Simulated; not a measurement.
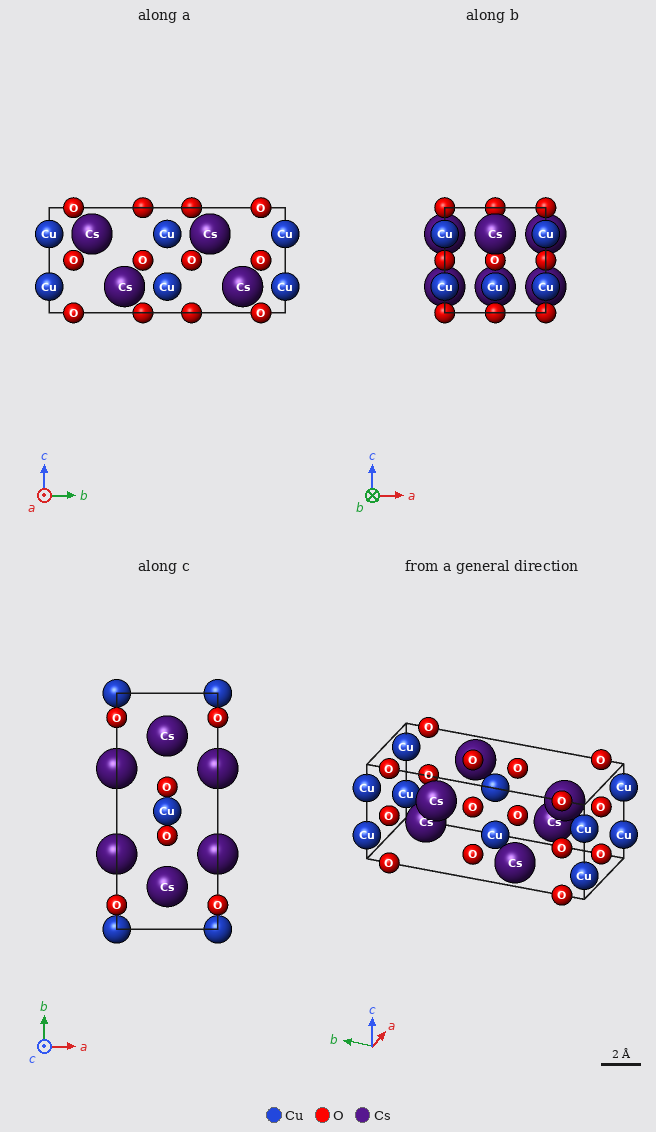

Figure: spheres-only view along the a axis, along the b axis, along the c axis and from a general direction. The frame is the conventional unit cell; atoms at its boundary are shown with their periodic copies.

Cell constants: a = 5.284 Å, b = 12.340 Å, c = 5.497 Å, α = 90.00°, β = 90.00°, γ = 90.00°.

Find the formula by counting the atoms in the cell.

CsCuO2. The cell holds 4 Cs, 4 Cu, 8 O, counting shared atoms by their share.

Give the crystal system and centring.

Base-centred orthorhombic.

Give the space group.

Cmcm (No. 63), with Cu on 4c, O on 8f and Cs on 4c.

The model is a structure as deposited in the Crystallography Open Database, scaled to 103.7 % of the listed volume; its atoms and cell weren't optimised. The program was used for an electronic-structure calculation on it.

At this level of theory the cell isn't at rest (force components up to 1.3 eV/Å), so its distances can differ from those at equilibrium, the more so the softer the solid.

Cost: the run behind this (8 atoms in its input) needed 2.6 min on one thread (processor not recorded). The program was a development build.
